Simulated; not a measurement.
# Single-point calculation of W$_{3}$O$_{8}$ (part 1 of 2)

The run: single-point calculation of W$_{3}$O$_{8}$ (slab, 22 atoms in the cell). Method and program: DFT PBE, scalar-relativistic, plane waves, PAW, no spin polarisation.

The structure derives from an entry of the Crystallography Open Database. It belongs to a series of runs on one base structure; here: extra bands: 30. Figures and captions count atoms from 1; the log counts them from 0 in places.

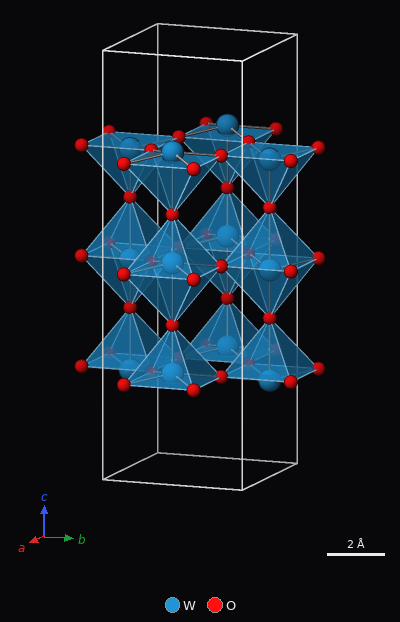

**Figure 1.** The input geometry (polyhedral view of the cell of the calculation, with the vacuum cut short, seen slightly off an axis; polyhedra are completed across the faces of the cell). An atom can appear more than once, as a periodic image.

Input file:
```yaml
crystal:
  lattice:
    - [5.3429800204, 0.0, 0.0]
    - [0.0, 5.3429800204, 0.0]
    - [0.0, 0.0, 23.5803056605]
  atoms:
    - { symbol: W, position: [0.5, 0.0, 0.3180620348] }
    - { symbol: O, position: [0.75, 0.25, 0.3297479289] }
    - { symbol: O, position: [0.25, 0.25, 0.3297479289] }
    - { symbol: O, position: [0.25, 0.75, 0.3297479289] }
    - { symbol: O, position: [0.75, 0.75, 0.3297479289] }
    - { symbol: W, position: [0.0, 0.5, 0.341433823] }
    - { symbol: O, position: [0.5, 0.0, 0.4140268224] }
    - { symbol: O, position: [0.0, 0.5, 0.4157211065] }
    - { symbol: W, position: [0.5, 0.0, 0.4883141059] }
    - { symbol: O, position: [0.75, 0.25, 0.5] }
    - { symbol: O, position: [0.25, 0.25, 0.5] }
    - { symbol: O, position: [0.25, 0.75, 0.5] }
    - { symbol: O, position: [0.75, 0.75, 0.5] }
    - { symbol: W, position: [0.0, 0.5, 0.5116858941] }
    - { symbol: O, position: [0.5, 0.0, 0.5842788935] }
    - { symbol: O, position: [0.0, 0.5, 0.5859731776] }
    - { symbol: W, position: [0.5, 0.0, 0.658566177] }
    - { symbol: O, position: [0.75, 0.25, 0.6702520711] }
    - { symbol: O, position: [0.25, 0.25, 0.6702520711] }
    - { symbol: O, position: [0.25, 0.75, 0.6702520711] }
    - { symbol: O, position: [0.75, 0.75, 0.6702520711] }
    - { symbol: W, position: [0.0, 0.5, 0.6819379652] }
basis:
  ecutwfc: 420
kpoints:
  mp_grid: { grid: [5, 5, 1] }
hamiltonian:
  xc: pbe
scf:
  occupations: { method: gaussian, width: 0.05 }
  n_extra_bands: 30
output:
  forces: true
  stress: true
  eigenvalues: true
efield:
  axis: 3
  dipole_correction: true
  ramp_width: 0.04
```

Run as:
```bash
dft run input.yaml --threads 2 --pin off --max-ram 5120MiB --backend cpu --events-out ev --progress --plain --runs-dir out
```

The program's output:
```
scf.n_extra_bands = 30 over 90 filled bands (N_el = 180.0): the run solves 120 bands
Engine: dft, x86_64-unknown-linux-gnu
Pseudopotentials: kind: paw
Pseudopotential: W, paw, valence charge 14, recommended cutoff 420 eV (normal), W.paw
Pseudopotential: O, paw, valence charge 6, recommended cutoff 420 eV (normal), O.paw
Functional definition: PBE
  parameter kappa = 0.804
  parameter beta = 0.06672455060314922
  exchange = pbe_x(kappa = kappa, mu = beta*pi^2/3)
  correlation = pbe_c(beta = beta)
Crystal: 22 atoms, lattice volume = 673.157 Å³
Basis set: ecut = 420 eV, 13103 PW (Γ), exchange–correlation on 72×72×320 points (8 copies of the dense FFT grid, shifted against one another)
Bands: 120, of which v1, the nominal top of the filled ones, is band 90 counted from 1 (89 counted from 0)
Symmetry: 8 space group operations
k-points: 6 of 25
Non-local potential: W, projectors of the file, l = 0: 3, l = 1: 2, l = 2: 2, l = 3: 1
Non-local potential: O, projectors of the file, l = 0: 2, l = 1: 2, l = 2: 1
PAW form: soft (Blöchl's): semilocal exchange-correlation on the pseudo side does not see the compensation charge
PAW one-centre angular grid: W, 590 points (default); XC on 64 Gauss nodes
PAW one-centre angular grid: O, 110 points (default); XC on 64 Gauss nodes
Initial density: superposition of atomic densities (neutral atoms: chi_scale 0, normalization atom), corrected by the library's trained network
Initial wavefunctions: pseudopotential atomic-orbital guess
Functional: x = pbe(κ = 0.804, μ = 0.2195149727645171), c = pbe(β = 0.06672455060314922)
SCF iter   1: F=—  HF=-71388.395974 eV  |F-HF|=—  |Δ(HF+E_count)|=         —  Δρ=6.60e-3  dr2=7.80e-1  ethr=1.77e-3  p=0.000 e·Å  D=8.18e-14 V/Å  ΔV_dip=-0.00 eV  dr2_dipole=6.24e-5  V_vac-E_F(+/−)=3.91/3.91 eV  ⟨swp⟩=6.2  Hψ=2737  notcnv=0  defer=68
efield: sawtooth ramp at fractional position 0.9800 (placed from the atoms, in the widest stretch of the axis that holds none; the zero of the levels goes with the place), width 0.0400; the density the first Hamiltonian is built on has a dipole p = 0.000 e·Å; the dipole correction subtracts the counter field D = 8.18e-14 V/Å, which shifts the + side's vacuum level by -0.00 eV against the − side's; the planar-averaged density in the ramp window peaks in size at 4.2e-5 e/Å³
preconditioner: auto → LDOS  [metal: Δε(μ)=0.021 eV  Ē_g=11.290 eV  σ=0.050 eV  W_gap=0.23  n_scr=112 (ndim 8)  ℏωp=16.4 eV  f_vac=0.543  D(μ)=33.28/eV (n_scr^D=322)  β→1.0]
SCF iter   2: F=—  HF=-71388.367234 eV  |F-HF|=—  |Δ(HF+E_count)|=   2.87e-2  Δρ=3.89e-3  dr2=1.58e-1  ethr=4.34e-4  p=-0.000 e·Å  D=-1.76e-5 V/Å  ΔV_dip=0.00 eV  dr2_dipole=1.28e-5  V_vac-E_F(+/−)=4.05/4.05 eV  ⟨swp⟩=2.2  Hψ=892  notcnv=0  defer=119
SCF iter   3: F=—  HF=-71388.366195 eV  |F-HF|=—  |Δ(HF+E_count)|=   1.04e-3  Δρ=2.73e-3  dr2=6.06e-2  ethr=8.77e-5  p=-0.000 e·Å  D=-6.84e-6 V/Å  ΔV_dip=0.00 eV  dr2_dipole=1.92e-5  V_vac-E_F(+/−)=3.98/3.98 eV  ⟨swp⟩=2.2  Hψ=1068  notcnv=0  defer=121
SCF iter   4: F=—  HF=-71388.360806 eV  |F-HF|=—  |Δ(HF+E_count)|=   5.39e-3  Δρ=1.49e-3  dr2=2.78e-2  ethr=3.37e-5  p=-0.000 e·Å  D=-3.69e-6 V/Å  ΔV_dip=0.00 eV  dr2_dipole=1.13e-6  V_vac-E_F(+/−)=4.00/4.00 eV  ⟨swp⟩=2.0  Hψ=957  notcnv=0  defer=121
SCF iter   5: F=—  HF=-71388.358474 eV  |F-HF|=—  |Δ(HF+E_count)|=   2.33e-3  Δρ=6.51e-4  dr2=1.21e-2  ethr=1.55e-5  p=-0.000 e·Å  D=-3.15e-6 V/Å  ΔV_dip=0.00 eV  dr2_dipole=9.89e-8  V_vac-E_F(+/−)=4.00/4.00 eV  ⟨swp⟩=2.0  Hψ=820  notcnv=0  defer=121
SCF iter   6: F=—  HF=-71388.357517 eV  |F-HF|=—  |Δ(HF+E_count)|=   9.58e-4  Δρ=4.25e-4  dr2=4.84e-3  ethr=6.73e-6  p=-0.000 e·Å  D=-2.50e-6 V/Å  ΔV_dip=0.00 eV  dr2_dipole=4.15e-6  V_vac-E_F(+/−)=3.99/3.99 eV  ⟨swp⟩=1.3  Hψ=601  notcnv=0  defer=121
SCF iter   7: F=—  HF=-71388.356827 eV  |F-HF|=—  |Δ(HF+E_count)|=   6.89e-4  Δρ=3.80e-4  dr2=1.06e-3  ethr=2.69e-6  p=-0.000 e·Å  D=-3.60e-6 V/Å  ΔV_dip=0.00 eV  dr2_dipole=2.48e-6  V_vac-E_F(+/−)=3.96/3.96 eV  ⟨swp⟩=2.0  Hψ=910  notcnv=0  defer=121
SCF iter   8: F=—  HF=-71388.356716 eV  |F-HF|=—  |Δ(HF+E_count)|=   1.11e-4  Δρ=2.33e-4  dr2=3.35e-4  ethr=5.91e-7  p=-0.000 e·Å  D=-2.33e-6 V/Å  ΔV_dip=0.00 eV  dr2_dipole=1.13e-7  V_vac-E_F(+/−)=3.95/3.95 eV  ⟨swp⟩=2.0  Hψ=1055  notcnv=0  defer=121
SCF iter   9: F=—  HF=-71388.356736 eV  |F-HF|=—  |Δ(HF+E_count)|=   2.01e-5  Δρ=1.81e-4  dr2=2.17e-4  ethr=1.86e-7  p=-0.000 e·Å  D=-1.51e-6 V/Å  ΔV_dip=0.00 eV  dr2_dipole=5.95e-8  V_vac-E_F(+/−)=3.95/3.95 eV  ⟨swp⟩=2.0  Hψ=883  notcnv=0  defer=121
SCF iter  10: F=—  HF=-71388.356726 eV  |F-HF|=—  |Δ(HF+E_count)|=   1.00e-5  Δρ=1.37e-4  dr2=1.31e-4  ethr=1.21e-7  p=-0.000 e·Å  D=-6.07e-7 V/Å  ΔV_dip=0.00 eV  dr2_dipole=1.42e-9  V_vac-E_F(+/−)=3.94/3.94 eV  ⟨swp⟩=2.0  Hψ=669  notcnv=0  defer=121
SCF iter  11: F=—  HF=-71388.356764 eV  |F-HF|=—  |Δ(HF+E_count)|=   3.80e-5  Δρ=9.08e-5  dr2=9.70e-5  ethr=7.27e-8  p=0.000 e·Å  D=1.04e-7 V/Å  ΔV_dip=-0.00 eV  dr2_dipole=1.78e-11  V_vac-E_F(+/−)=3.94/3.94 eV  ⟨swp⟩=1.8  Hψ=768  notcnv=0  defer=121
SCF iter  12: F=—  HF=-71388.355802 eV  |F-HF|=—  |Δ(HF+E_count)|=   9.62e-4  Δρ=4.14e-5  dr2=5.45e-5  ethr=5.39e-8  p=0.000 e·Å  D=5.88e-7 V/Å  ΔV_dip=-0.00 eV  dr2_dipole=1.22e-9  V_vac-E_F(+/−)=3.94/3.94 eV  ⟨swp⟩=2.0  Hψ=992  notcnv=0  defer=121
SCF iter  13: F=—  HF=-71388.355799 eV  |F-HF|=—  |Δ(HF+E_count)|=   2.78e-6  Δρ=3.03e-5  dr2=1.89e-5  ethr=3.03e-8  p=0.000 e·Å  D=3.11e-7 V/Å  ΔV_dip=-0.00 eV  dr2_dipole=1.32e-8  V_vac-E_F(+/−)=3.94/3.94 eV  ⟨swp⟩=1.3  Hψ=601  notcnv=0  defer=121
SCF iter  14: F=—  HF=-71388.355799 eV  |F-HF|=—  |Δ(HF+E_count)|=   6.38e-8  Δρ=2.02e-5  dr2=6.43e-6  ethr=1.05e-8  p=0.000 e·Å  D=3.31e-7 V/Å  ΔV_dip=-0.00 eV  dr2_dipole=2.57e-7  V_vac-E_F(+/−)=3.94/3.94 eV  ⟨swp⟩=1.8  Hψ=611  notcnv=0  defer=121
SCF iter  15: F=—  HF=-71388.355799 eV  |F-HF|=—  |Δ(HF+E_count)|=   6.27e-7  Δρ=1.46e-5  dr2=1.82e-6  ethr=3.57e-9  p=0.000 e·Å  D=2.34e-7 V/Å  ΔV_dip=-0.00 eV  dr2_dipole=6.46e-8  V_vac-E_F(+/−)=3.94/3.94 eV  ⟨swp⟩=2.0  Hψ=915  notcnv=0  defer=121
SCF iter  16: F=—  HF=-71388.355799 eV  |F-HF|=—  |Δ(HF+E_count)|=   2.74e-7  Δρ=3.77e-6  dr2=1.34e-7  ethr=1.01e-9  p=0.000 e·Å  D=8.01e-8 V/Å  ΔV_dip=-0.00 eV  dr2_dipole=2.70e-10  V_vac-E_F(+/−)=3.94/3.94 eV  ⟨swp⟩=2.0  Hψ=611  notcnv=0  defer=121
SCF iter  17: F=-71388.355799 eV  HF=-71388.355799 eV  |F-HF|=1.52e-8  |Δ(HF+E_count)|=   7.83e-9  Δρ=2.03e-6  dr2=3.72e-8  ethr=5.56e-11  p=0.000 e·Å  D=4.20e-8 V/Å  ΔV_dip=-0.00 eV  dr2_dipole=1.42e-10  V_vac-E_F(+/−)=3.94/3.94 eV  ⟨swp⟩=13.8  Hψ=3256  notcnv=0
SCF 1 converged in 17 iterations: F = -71388.355799 eV  dr2 = 3.72e-8
  greatest PAW one-centre occupation: 1.000 electrons in one spin orbital (limit 2), on the W atom at site 8 (counted from 0), in its partial waves of l = 0
```

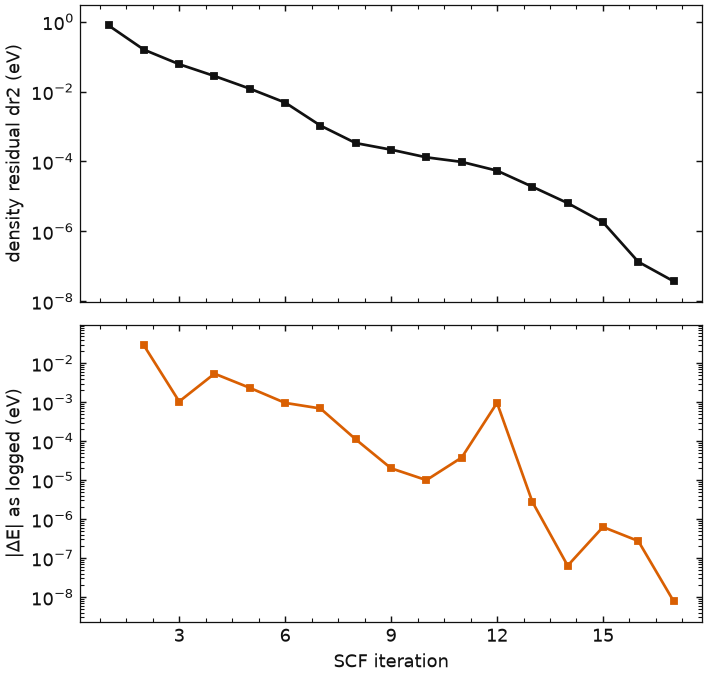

**Figure 2.** Convergence of the self-consistent field: density residual dr2 and size of the energy change against the SCF iteration. The residual falls at every step.

```
SCF converged after 17 iterations
Free energy (F): -71388.355799 eV
Harris-Foulkes:  -71388.355799 eV  (|F-HF|=1.52e-8)
Internal energy: -71388.310707 eV  (E = F + TS)
E sigma→0 (E₀):  -71388.333253 eV
Entropy (-TS):   -0.045091 eV (-2.050 meV/atom)
Fermi energy:    1.751409 eV
Dipole field:    D = -0.000009 V/Å  (p = -0.000032 e·Å, saw-weighted, corrected)
Work function:   Φ+ = 3.9421 eV   Φ− = 3.9418 eV
Levels:          The Fermi level and band energies are counted from a zero that moves with the ramp; work functions are not
--- Per-component energies (eV) ---
  E_band       = -3150.930351
  E_kinetic    = 5459.499711
  E_local      = -130760.967582  (includes V_loc(G=0)·N_el)
  E_nonlocal   = 761.618449
  E_hartree    = 62803.174078
  E_xc         = -2756.910452
  E_vxc        = -2903.967658  (∫ρ·V_xc dr)
  E_paw        = -53898.767150  (= ΣΔE_a)
  E_vpaw       = -1313.512984  (= ΣTr[D̂ρ^β])
  E_aug_tail   = 0.038835  (compensation charges beyond the density's cutoff)
  E_efield     = 0.000000  (sawtooth field / dipole correction)
  E_vefield    = 0.000000  (∫n·V_field dr)
  E_ewald      = 47004.003404
  E_smearing   = -0.045091  (= −TS)
  E_closure    = -0.000000  (closes the sum)
  Σ components = -71388.355799   (vs F -71388.355799, Δ=0.00e0)
--- Forces (eV/Å), atoms counted from 1 ---
  atom   1  W     -0.00000000     0.00000000     3.39145579
  atom   2  O     -0.35033002    -0.35033002    -1.34361464
  atom   3  O      0.35033002    -0.35033002    -1.34361464
  atom   4  O      0.35033002     0.35033002    -1.34361464
  atom   5  O     -0.35033002     0.35033002    -1.34361464
  atom   6  W      0.00000000     0.00000000     2.70462172
  atom   7  O      0.00000000     0.00000000    -0.85797126
  atom   8  O     -0.00000000     0.00000000    -0.49623095
  atom   9  W      0.00000000     0.00000000     0.50219724
  atom  10  O     -0.00000007    -0.00000007     0.00000000
  atom  11  O      0.00000007    -0.00000007     0.00000000
  atom  12  O      0.00000007     0.00000007     0.00000000
  atom  13  O     -0.00000007     0.00000007     0.00000000
  atom  14  W      0.00000000     0.00000000    -0.50219368
  atom  15  O      0.00000000     0.00000000     0.49622699
  atom  16  O      0.00000000     0.00000000     0.85795841
  atom  17  W     -0.00000000     0.00000000    -2.70461753
  atom  18  O      0.35033018     0.35033018     1.34361404
  atom  19  O     -0.35033018     0.35033018     1.34361404
  atom  20  O     -0.35033018    -0.35033018     1.34361404
  atom  21  O      0.35033018    -0.35033018     1.34361404
  atom  22  W     -0.00000000     0.00000000    -3.39143997
  max |Σ_I F_I| component: 4.36e-6 eV/Å
```

Timing: the PBE single point behind this (22 atoms in its input) took 17 s of wall time on 2 threads of Intel Xeon 6975P-C (Granite Rapids), with a peak memory of 1.3 GiB. The host was shared, so the time is rough. The program was a development build.
